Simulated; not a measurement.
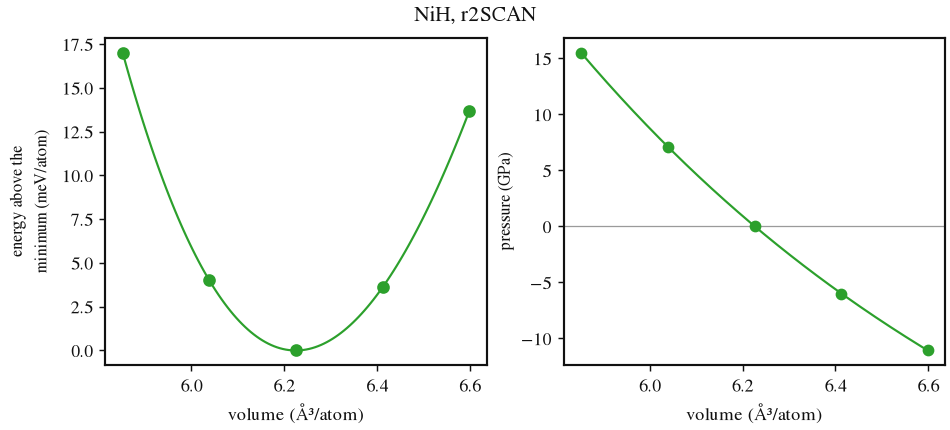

Method: third-order Birch-Murnaghan fit to density functional energies at scaled volumes of the given relaxed cell, shape and atoms relaxed at each volume (as far as symmetry leaves them free); energies count from the fitted minimum; plane waves with PAW datasets, Γ-centred k mesh. Level: r2SCAN, no spin polarisation.

wave cutoff 500 eV; k mesh 20×20×20; occupations Gaussian; smearing width 0.1 eV.

Cell as given: a = 2.602 Å, b = 2.602 Å, c = 2.602 Å, α = 60.00°, β = 60.00°, γ = 60.00°; 2 atoms.

**Figure.** Energy above the minimum and pressure against volume for NiH, space group Fm-3m (No. 225).

A third-order Birch–Murnaghan fit gives V0 = 6.22 Å³/atom, B0 = 218 GPa and B′ = 4.6. The energy above the minimum is 17.0 meV/atom at volume 5.852 Å³/atom and 13.7 meV/atom at 6.599 Å³/atom; the lowest computed point is at volume 6.226 Å³/atom (0.0 meV/atom), and no other minimum shows among the points. The pressure falls from 15.50 GPa at volume 5.852 Å³/atom to −11.08 GPa at 6.599 Å³/atom, and changes sign near 6.23 Å³/atom. The solid is metallic at every point.

Limits of the calculation: no spin polarisation, a magnetic state may lie lower.

Wall-clock times with 2 atoms in the input, where recorded: r2SCAN single point (4 runs), 7.4 to 8.9 s each; r2SCAN cell relaxation, 28 s. They ran on one thread of Arm Neoverse V1. This isn't a like-for-like benchmark. The hosts were shared, so the times are rough. The program was a development build.
